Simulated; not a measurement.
## TaN: band-structure calculation

The run: band-structure calculation of TaN (P6₃mc, 4 atoms in the cell). Method and program: DFT, PBEsol, all-electron LAPW, scalar-relativistic, no spin polarisation.

The structure derives from an entry of the Crystallography Open Database. Its volume is 1.02 times that of the source entry. It belongs to a series of runs on one base structure; here: volume scaled by 1.02. Figures and captions count atoms from 1; the log counts them from 0 in places.

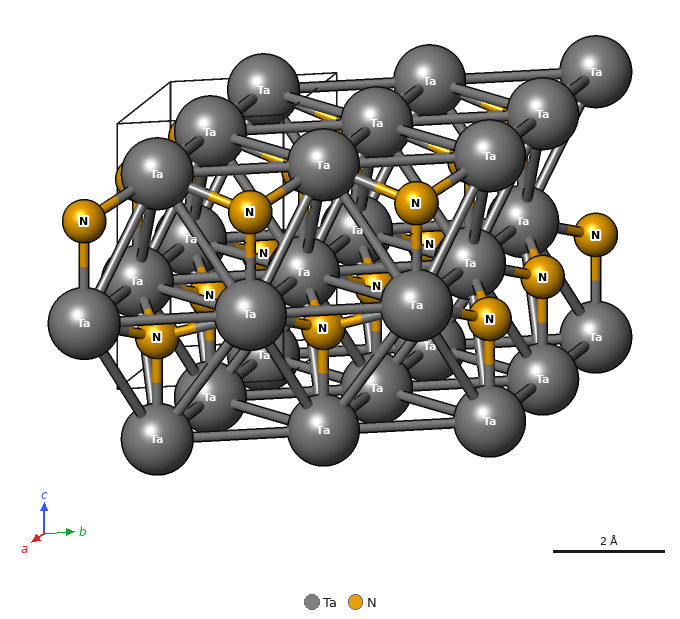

Fig. 1: The structure (ball-and-stick view of the cell of the calculation, repeated 3 × 3 × 1, seen slightly off an axis). An atom can appear more than once, as a periodic image.

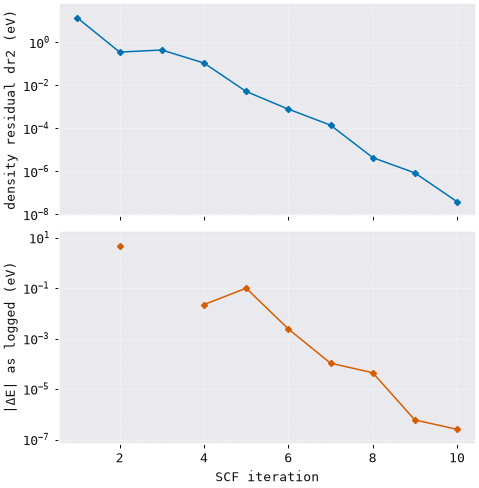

Fig. 2: Convergence of the self-consistent field: density residual dr2 and size of the energy change against the SCF iteration. The residual falls almost steadily, with no more than small rises.

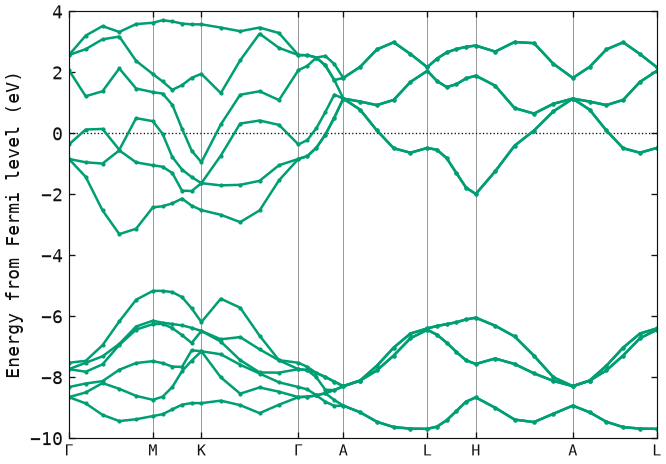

Fig. 3: Band structure along Γ–M–K–Γ–A–L–H–A–L, with energies from the Fermi level. Bands cross the Fermi level: a metal at this level of theory.

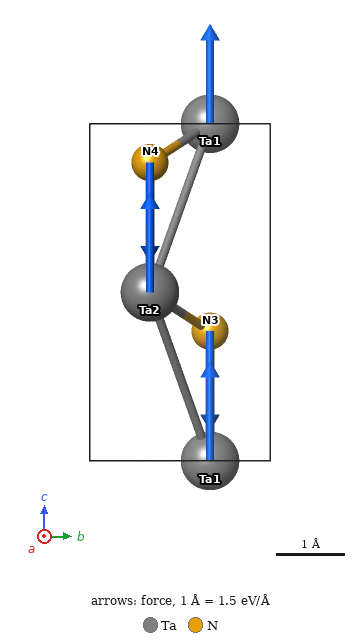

Fig. 4: Forces on the atoms as blue arrows (ball-and-stick view of the cell of the calculation, along the a axis; atoms are numbered from 1 in the order of the input). The largest act on Ta1, Ta2 (2.21 eV/Å); N3, N4 (2.21 eV/Å). The geometry is not a stationary point of this energy.

The input that produced these results follows, with the program's output.

## Input
```yaml
crystal:
  lattice:
    - [3.0702003619, 0.0, 0.0]
    - [-1.535100181, 2.6588715082, 0.0]
    - [0.0, 0.0, 4.9727161852]
  atoms:
    - { symbol: Ta, position: [0.3333333333, 0.6666666667, 0.0] }
    - { symbol: Ta, position: [0.6666666667, 0.3333333333, 0.5] }
    - { symbol: "N", position: [0.3333333333, 0.6666666667, 0.385] }
    - { symbol: "N", position: [0.6666666667, 0.3333333333, 0.885] }
kpoints:
  mp_grid: { grid: [9, 9, 5] }
  band_path:
    path:
      - [0.0, 0.0, 0.0]
      - [0.5, 0.0, 0.0]
      - [0.3333333333, 0.3333333333, 0.0]
      - [0.0, 0.0, 0.0]
      - [0.0, 0.0, 0.5]
      - [0.5, 0.0, 0.5]
      - [0.3333333333, 0.3333333333, 0.5]
      - [0.0, 0.0, 0.5]
      - [0.5, 0.0, 0.5]
    npoints: 5
scf:
  occupations: { method: fermi_dirac, width: 0.01 }
hamiltonian:
  xc: pbesol
  pseudopotentials: { kind: all_electron, lapw: { basis_error: 0.001 } }
output:
  forces: true
  stress: true
  eigenvalues: true
```

Run as:
```bash
dft run input.yaml --threads 1 --pin off --max-ram 6144MiB --backend cpu --events-out ev --progress --plain --runs-dir out
```

## The program's output
```
LAPW: plane waves up to 11.691 Å⁻¹, error target 1.0e-3 eV per atom; small_component_spin mean_spin; N in spheres of 0.765 Å, 7 of its electrons in bands, Dirac shells []; Ta in spheres of 1.097 Å, 45 of its electrons in bands, Dirac shells [] (how accurate: hamiltonian.pseudopotentials.lapw.basis_error, Limitations)
Engine: dft, x86_64-unknown-linux-gnu
Pseudopotentials: kind: all_electron
Pseudopotential: Ta, LAPW, valence charge 45, lapw/all_electron/scalar/gaussian/Ta, Koelling and Harmon's equation, gaussian nucleus
Pseudopotential: N, LAPW, valence charge 7, lapw/all_electron/scalar/gaussian/N, Koelling and Harmon's equation, gaussian nucleus
Functional definition: PBEsol
  exchange = pbesol_x
  correlation = pbesol_c
Crystal: 4 atoms, lattice volume = 40.594 Å³
Basis set: ecut = 520.7025951577237 eV, 1099 PW (Γ), exchange–correlation at level 2
Bands: 63, of which v1, the nominal top of the filled ones, is band 52 counted from 1 (51 counted from 0)
Symmetry: 12 space group operations
Space group: P63mc (ITA 186), of the structure as read, at distance tolerance 3.4e-5 Å
k-points: 36 of 405 (time reversal used)
Non-local potential: Ta, projectors of the file, none
Non-local potential: N, projectors of the file, none
Initial density: superposition of atomic densities (chi_scale 0.1, normalization cell, long waves kept (reshape's long-wave potential 0.00 eV rms))
Initial wavefunctions: plane waves of lowest kinetic energy (no species holds an atomic orbital)
Functional: x = pbesol(κ = 0.804, μ = 0.12345679012345678), c = pbesol(β = 0.046)
iter 1 solved again at ethr=1.30e-2 eV; its pass at ethr=1.00e-1 eV (dr2=1.35e1 eV) is discarded
SCF iter   1: F=—  HF=-851860.430666 eV  |F-HF|=—  |Δ(HF+E_count)|=         —  Δρ=1.75e-1  dr2=1.35e1  ethr=1.30e-2  ⟨swp⟩=2.0  Hψ=14388  notcnv=0
preconditioner: auto → Resta (q_TF=auto, 3.191 Å⁻¹)  ε∞=4.4  [insulator: Δε(μ)=0.161 eV  Ē_g=24.632 eV  σ=0.010 eV  W_gap=0.73  n_scr=22 (ndim 8)  ℏωp=45.1 eV  f_vac=0.000  D(μ)=2.78/eV (n_scr^D=34)  ε∞_Penn≈4.4]
iter 2 solved again at ethr=3.38e-4 eV; its pass at ethr=1.30e-2 eV (dr2=3.51e-1 eV) is discarded
SCF iter   2: F=—  HF=-851855.568821 eV  |F-HF|=—  |Δ(HF+E_count)|=    4.86e0  Δρ=3.29e-2  dr2=3.52e-1  ethr=3.38e-4  ⟨swp⟩=2.0  Hψ=11587  notcnv=0
preconditioner: auto → Kerker (q_TF=auto, 3.191 Å⁻¹)  [metal: Δε(μ)=0.018 eV  Ē_g=25.364 eV  σ=0.010 eV  W_gap=0.40  n_scr=22 (ndim 8)  ℏωp=45.1 eV  f_vac=0.000  D(μ)=5.61/eV (n_scr^D=96)]
SCF iter   3: F=—  HF=-851855.470817 eV  |F-HF|=—  |Δ(HF+E_count)|=         —  Δρ=3.03e-2  dr2=4.40e-1  ethr=3.38e-4  ⟨swp⟩=3.0  Hψ=7137  notcnv=0
the basis was enlarged: its passes take 658.6 KiB over the memory plan, 1 of 1 planned eigensolver slots
SCF iter   4: F=—  HF=-851855.448462 eV  |F-HF|=—  |Δ(HF+E_count)|=   2.24e-2  Δρ=1.47e-2  dr2=1.09e-1  ethr=3.38e-4  ⟨swp⟩=3.0  Hψ=6596  notcnv=0
SCF iter   5: F=—  HF=-851855.348796 eV  |F-HF|=—  |Δ(HF+E_count)|=   9.97e-2  Δρ=3.85e-3  dr2=5.20e-3  ethr=1.05e-4  ⟨swp⟩=3.0  Hψ=7201  notcnv=0
SCF iter   6: F=—  HF=-851855.346380 eV  |F-HF|=—  |Δ(HF+E_count)|=   2.42e-3  Δρ=1.33e-3  dr2=7.84e-4  ethr=5.00e-6  ⟨swp⟩=2.0  Hψ=6558  notcnv=0
SCF iter   7: F=—  HF=-851855.346274 eV  |F-HF|=—  |Δ(HF+E_count)|=   1.06e-4  Δρ=5.43e-4  dr2=1.42e-4  ethr=7.54e-7  ⟨swp⟩=2.0  Hψ=6308  notcnv=0
SCF iter   8: F=—  HF=-851855.346229 eV  |F-HF|=—  |Δ(HF+E_count)|=   4.45e-5  Δρ=1.08e-4  dr2=4.39e-6  ethr=1.37e-7  ⟨swp⟩=3.0  Hψ=6592  notcnv=0
SCF iter   9: F=—  HF=-851855.346229 eV  |F-HF|=—  |Δ(HF+E_count)|=   5.97e-7  Δρ=4.33e-5  dr2=8.53e-7  ethr=4.22e-9  ⟨swp⟩=2.0  Hψ=6168  notcnv=0
SCF iter  10: F=-851855.346228 eV  HF=-851855.346228 eV  |F-HF|=4.71e-8  |Δ(HF+E_count)|=   2.54e-7  Δρ=1.04e-5  dr2=3.92e-8  ethr=8.20e-10  ⟨swp⟩=3.0  Hψ=6417  notcnv=0
SCF 1 converged in 10 iterations: F = -851855.346228 eV  dr2 = 3.92e-8
NSCF: frozen V_eff on 41 k-points
SCF converged after 10 iterations
Free energy (F): -851855.346228 eV
Harris-Foulkes:  -851855.346228 eV  (|F-HF|=4.71e-8)
Internal energy: -851855.345102 eV  (E = F + TS)
E sigma→0 (E₀):  -851855.345665 eV
Entropy (-TS):   -0.001126 eV (-0.282 meV/atom)
Fermi energy:    27.605242 eV
--- Per-component energies (eV) ---
  E_band       = -11271.826369
  E_kinetic    = 950550.291684
  E_xc         = -17373.508794
  E_electrostatic = -1785032.127992  (all electrons and nuclei)
  E_smearing   = -0.001126  (= −TS)
  E_closure    = 0.000000  (closes the sum)
  E_atoms      = -851817.803311  (free atoms, spherical and without spin; not in F)
  Σ components = -851855.346228   (vs F -851855.346228, Δ=0.00e0)
  Basis errors (estimates in eV, not in F): energy 4.6e-4 per atom: plane waves 4.2e-4 (2.5e-4 summed), levels above the bands 0.0e0, relativity 3.2e-8, radial functions 4.3e-5, core shells 1.6e-10; eigenvalues (radial functions only) 1.3e-6; not estimated: angular momenta, meshes, grids; target (lapw.basis_error) 1.0e-3; muffin-tin radii N 0.765 Å, Ta 1.097 Å
--- Forces (eV/Å), atoms counted from 1 ---
  atom   1  Ta    -0.00000000     0.00000000     2.21432221
  atom   2  Ta    -0.00000000    -0.00000000     2.21432221
  atom   3  N      0.00000000     0.00000000    -2.21424525
  atom   4  N      0.00000000    -0.00000000    -2.21424525
  max |Σ_I F_I| component: 1.54e-4 eV/Å
--- Stress (GPa, compression-positive) ---
      117.750740       0.000000      -0.000000
        0.000000     117.750740       0.000000
       -0.000000       0.000000      95.674515
  P = ⅓ Tr σ = 110.3920 GPa (1103.920 kbar)
--- Band table (eV; the first three rows and the last of 36) ---
  k-point 0: bands = ["-506.7534", "-506.7534", "-367.4436", "-367.4436", "-367.4386", "-367.4386", "-367.4386", "-367.4386", "-348.8252", "-348.8252", "-189.2229", "-189.2229", "-189.2229", "-189.2229", "-189.2158", "-189.2158", "-189.2092", "-189.2092", "-189.2092", "-189.2092", "-40.8167", "-40.7307", "-8.4782", "-7.4599", "-7.4599", "-7.2815", "-7.2815", "-7.2172", "7.0413", "7.4000", "7.5985", "7.6290", "7.6290", "7.6305", "7.6305", "7.6508", "7.6545", "7.6545", "7.6835", "7.6835", "7.6993", "7.7016", "9.0646", "10.3142", "18.9520", "18.9520", "19.2824", "19.8695", "19.8695", "20.0792", "26.7648", "26.7648", "27.2407", "29.6778", "30.1732", "30.1732", "32.0709", "33.0746", "34.0898", "34.0898", "37.7836", "37.7836", "37.8600"]
  k-point 1: bands = ["-506.7534", "-506.7534", "-367.4436", "-367.4436", "-367.4386", "-367.4386", "-367.4386", "-367.4386", "-348.8252", "-348.8252", "-189.2229", "-189.2229", "-189.2229", "-189.2229", "-189.2158", "-189.2158", "-189.2092", "-189.2092", "-189.2092", "-189.2092", "-40.8085", "-40.7390", "-8.3693", "-7.4431", "-7.4431", "-7.3514", "-7.2987", "-7.2987", "7.1087", "7.3831", "7.6033", "7.6240", "7.6240", "7.6250", "7.6250", "7.6458", "7.6639", "7.6639", "7.6852", "7.6852", "7.6995", "7.7014", "9.2327", "10.2715", "19.0070", "19.0070", "19.0150", "19.6009", "19.7444", "19.7444", "27.1312", "27.1312", "27.7735", "30.0872", "30.0924", "30.0924", "32.5308", "33.1429", "33.9064", "33.9064", "37.1475", "37.1475", "38.1519"]
  k-point 2: bands = ["-506.7534", "-506.7534", "-367.4436", "-367.4436", "-367.4386", "-367.4386", "-367.4386", "-367.4386", "-348.8252", "-348.8252", "-189.2229", "-189.2229", "-189.2229", "-189.2229", "-189.2158", "-189.2158", "-189.2092", "-189.2092", "-189.2092", "-189.2092", "-40.7871", "-40.7606", "-8.0744", "-7.6869", "-7.3988", "-7.3988", "-7.3437", "-7.3437", "7.2346", "7.3303", "7.6163", "7.6179", "7.6179", "7.6189", "7.6189", "7.6325", "7.6774", "7.6774", "7.6849", "7.6849", "7.7001", "7.7008", "9.6555", "10.0698", "18.6647", "18.8574", "19.1811", "19.1811", "19.4599", "19.4599", "28.1194", "28.1194", "28.8764", "29.3537", "29.3537", "29.8794", "33.6887", "34.0348", "34.3388", "34.3388", "35.7018", "35.7018", "38.4341"]
  k-point 35: bands = ["-506.7534", "-506.7534", "-367.4436", "-367.4436", "-367.4386", "-367.4386", "-367.4386", "-367.4386", "-348.8252", "-348.8252", "-189.2229", "-189.2229", "-189.2229", "-189.2229", "-189.2158", "-189.2158", "-189.2092", "-189.2092", "-189.2092", "-189.2092", "-40.7123", "-40.7123", "-8.3989", "-8.3989", "-7.9855", "-7.8795", "-7.4964", "-7.4964", "7.5387", "7.5387", "7.6162", "7.6162", "7.6386", "7.6386", "7.6401", "7.6450", "7.6588", "7.6588", "7.6631", "7.6641", "7.6641", "7.6655", "11.2052", "11.2052", "19.0403", "19.0403", "19.6295", "20.4585", "21.5483", "21.5483", "25.3989", "25.8767", "28.9240", "28.9240", "30.2316", "30.7196", "32.4418", "32.4418", "34.9752", "34.9752", "39.2820", "39.2820", "40.4526"]
```

## Summary

```tsv
quantity	value
outcome	converged
space group (tolerance 0.01 Å)	P6₃mc (186)
electrons in bands	104
free energy	−851855.3462 eV
Fermi energy	27.605 eV
pressure	110.39 GPa
electronic character	metal
largest force (length of the vector)	2.214 eV/Å
hardware	1 thread of Intel Xeon (Granite Rapids), 64 GiB of memory available, shared host
wall time	59 s
peak memory	0.58 GiB
```

Spin–orbit coupling is left out, which matters for Ta. The cell is under a pressure of 110 GPa at this level, so it is not at its volume of zero pressure.
